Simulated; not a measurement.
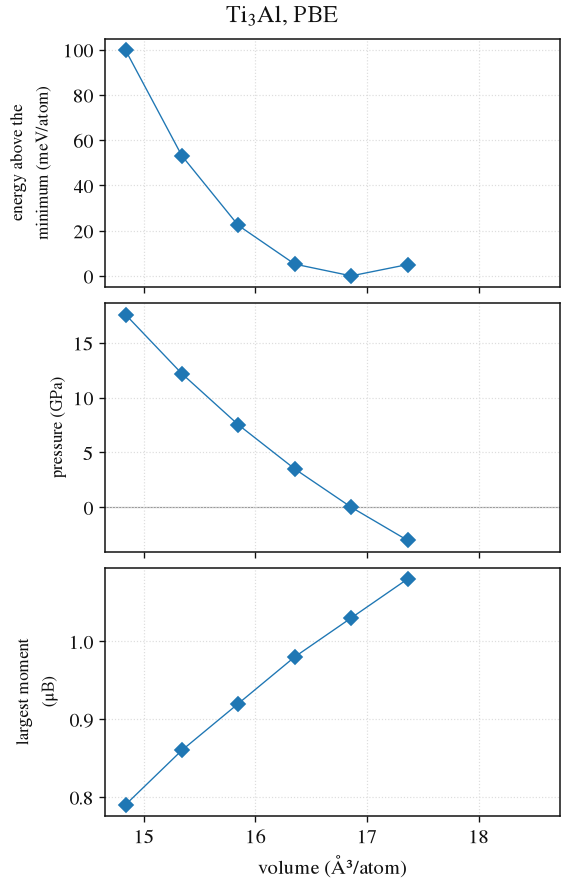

Plotted: energy above the minimum, pressure and largest moment against volume for Ti₃Al, space group Fm-3m (No. 225).

Cell as given: a = 4.569 Å, b = 4.569 Å, c = 4.569 Å, α = 60.00°, β = 60.00°, γ = 60.00°; 4 atoms.

Computed with an electronic-structure code: third-order Birch-Murnaghan fit to density functional energies at scaled volumes of the given relaxed cell, shape and atoms relaxed at each volume (as far as symmetry leaves them free); energies count from the fitted minimum; plane waves with PAW datasets, Γ-centred k mesh. Level: PBE, collinear spin. The state reached is ferromagnetic.

- wave cutoff: 420 eV
- k mesh: 12×12×12
- occupations: Gaussian
- smearing width: 0.1 eV

The points at volume 17.870 Å³/atom and 18.545 Å³/atom are left out of the plot. What values does the calculation give there?

| volume (Å³/atom) | energy above the minimum (meV/atom) | pressure (GPa) | largest moment (μB) |
| --- | --- | --- | --- |
| 17.870 | 18.9 | −5.64 | 1.12 |
| 18.545 | 49.1 | −8.59 | 1.17 |

Wall-clock times with 4 atoms in the input, where recorded: PBE single point (7 runs), 15 to 22 s each; PBE cell relaxation, 56 s. They ran on one thread of Arm Neoverse V2. Each time covers all that its run computed. The hosts were shared, and the program was a development build.
